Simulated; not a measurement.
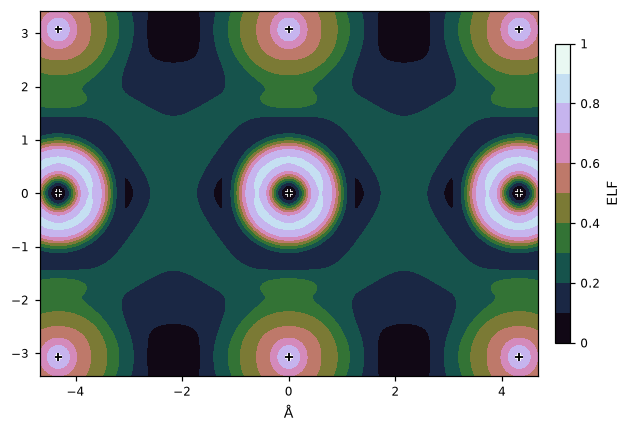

The ELF on a plane through atoms (crosses mark nuclei in the plane).

Theory: DFT, PBEsol, PAW with the program's default frozen-core files, scalar-relativistic.

Candidates:
A. AlRu, a = 3.05 Å, b = 3.05 Å, c = 2.99 Å, α = 90.00°, β = 90.00°, γ = 90.00°. Space group P4/mmm; changed on purpose from its base cell (equal xx and yy strain of +2 %, PAW files); computed pressure about −11 GPa in this cell; computed without spin polarisation.
B. ZrHg3, a = 4.32 Å, b = 4.32 Å, c = 4.37 Å, α = 90.00°, β = 90.00°, γ = 90.00°. Space group P4/mmm; changed on purpose from its base cell (equal xx and yy strain of -1 %, PAW files).
C. Bi2Se3, a = 4.09 Å, b = 4.14 Å, c = 9.74 Å, α = 79.64°, β = 80.34°, γ = 61.28°. Space group P-1; changed on purpose from its base cell (equal xy, yz and zx shear strains of -3 %, PAW files).

### Which system is this?

Candidate B: ZrHg3 on the (101) plane of the conventional cell, which holds Zr and Hg. Zr–Hg (3.07 Å): the ELF is about 0.25 at the midpoint (no shared electron pair shows on this line).

Cost: 3 timed runs behind this (inputs of 2 to 5 atoms) took 6.4 to 23 s of wall time each, on 1 to 2 threads of various Arm Neoverse and Intel Xeon processors. The hosts were shared with other jobs. The program was a development build.
